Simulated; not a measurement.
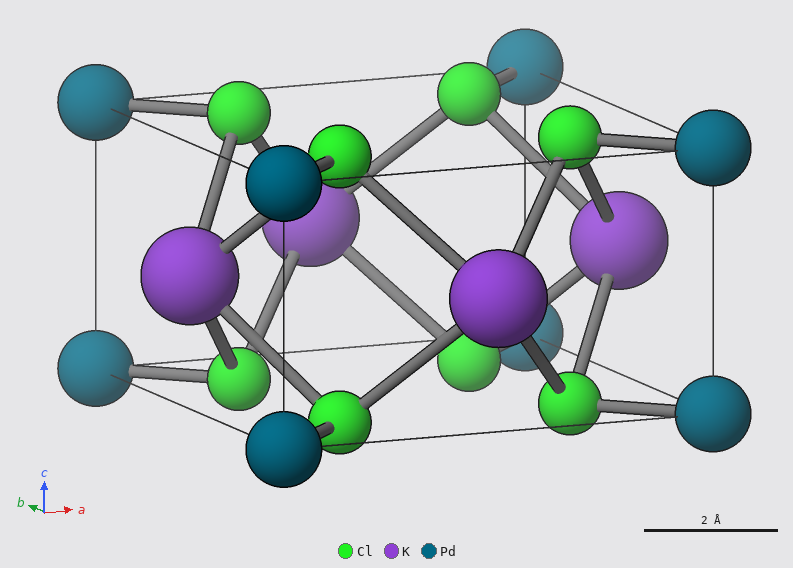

The image is a ball-and-stick drawing of a crystal, viewed slightly off an axis. The lines enclose the conventional unit cell; boundary atoms appear with their images. Cell: a = 7.07 Å, b = 7.07 Å, c = 4.09 Å, α = 90.00°, β = 90.00°, γ = 90.00°.

Starting structure: a structure as deposited in the Crystallography Open Database, scaled to 103.8 % of the listed volume. This is the structure after a relaxation with DFT, PAW plane waves, r2SCAN.

Explain the picture.

Answer. Its composition is K2PdCl4. Space group P4/mmm (No. 123), lattice primitive tetragonal. In the cell are 2 K, 1 Pd, 4 Cl, which makes 1 formula unit. Cl is linked to four K and one Pd in a distorted square pyramidal arrangement (about 3.2 Å to K, 2.3 Å to Pd). The neighbours of K are eight Cl in a distorted cubic arrangement at about 3.2 Å. The neighbours of Pd are four Cl in a square planar arrangement at about 2.3 Å. With all bonds counted the structure is a three-dimensional framework. Leaving out the bonds to K, what remains is separate PdCl4 groups.

The numbers come from an electronic-structure code, DFT, PAW plane waves, r2SCAN, using cutoff 500 eV, a 4×4×6 sampling of the Brillouin zone, Gaussian smearing of 0.16 eV, no spin polarisation.

What is the band gap, if any?

Answer. A semiconductor at this level, with a gap of 1.72 eV on the k-mesh.

What net charge does each kind of atom have (Bader)?

Answer. K +0.87 e; Pd +0.64 e; Cl -0.59 e.

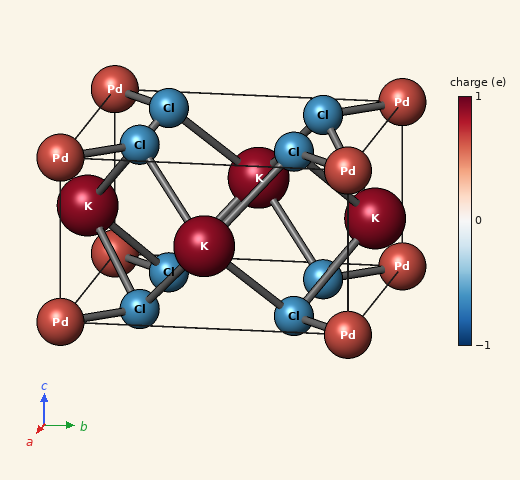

The atoms coloured by those charges. The run's cell of 7 atoms is drawn.

Has the structure come to rest?

Answer. Yes. All forces vanish to within 0.01 eV/Å. The pressure is 0.0 GPa, close to zero.

Time and hardware: the run behind this (7 atoms in its input) took 69 s (wall time) on 2 threads of AMD EPYC 7R43 (Zen 3). Command: `dft run input.yaml --threads 2 --pin off --max-ram 3584MiB --backend cpu --events-out ev --progress --plain --runs-dir out`. The host was shared, so the time is rough. The program was a development build.
